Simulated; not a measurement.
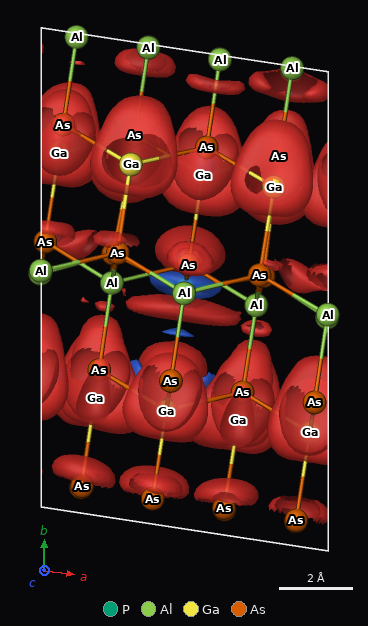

Figure. P on an aluminium site in AlGaAs2 (64-site supercell, charge +1 at the neutral defect's positions). Change of density from the neutral defect, for each electron removed, positive where density is lost: red surfaces at +0.0015 and blue ones at −0.0015 1/Å³, in the supercell (defect at the centre) seen along the c axis (the regions close to the nuclei are left out). Cores are masked to 0.8 Å (P), 0.8 Å (Al), 0.8 Å (Ga) and 0.8 Å (As).

Host space group R3m; k mesh 2×1×1, Gaussian smearing of 0.05 eV; spin-polarised; the charge is compensated by a uniform background, with no correction for the cell's size. The host cell comes from a database of computed structures, not from a measurement. Periodic copies of the defect are only 8.0 Å apart, so its states may overlap. The defect started at one place with small seeded moments; other sites and spin states weren't tried.

Method: DFT PBE, scalar-relativistic, plane waves, PAW.

In a PAW calculation such maps are meaningful between the atoms, not at the nuclei.

Q: Does the defect hold the charge?

A: The map is the change of the whole density, so it holds the host's screening as well as the carrier: under 10 % of it stands above the even share that like atoms far from the site hold, and about 10 % lies on the five atoms within 2.5 Å of the site, out of 64.
Shares are sums over atomic cells sized by the Bader volumes.
Neither charge state keeps a moment in this calculation; in the one with an odd electron count both spins share partly filled bands, which isn't shown to be the ground state.
The charged cell has no gap at its Fermi level and the moment changes by less than the charge: the charge is exchanged largely with partly filled bands or levels, so in this small cell it isn't a clean charge state of the defect, whatever the isolated defect does.
The neutral cell has no gap at its Fermi level: its highest electrons sit in a partly filled band, so moments needn't be whole; PBE's narrow gaps, its spreading of carriers and the small cell can add to this.

Timing: 4 timed runs behind this (inputs of 64 atoms) needed 20 s to 4.1 min of wall time each, on 8 threads of Intel Xeon Platinum 8259CL (Skylake/Cascade Lake). Launch command: `dft run input.yaml --threads 8 --pin off --max-ram 16384MiB --backend cpu --events-out ev --progress --plain --runs-dir out`. The machines were shared, and the program was a development build.
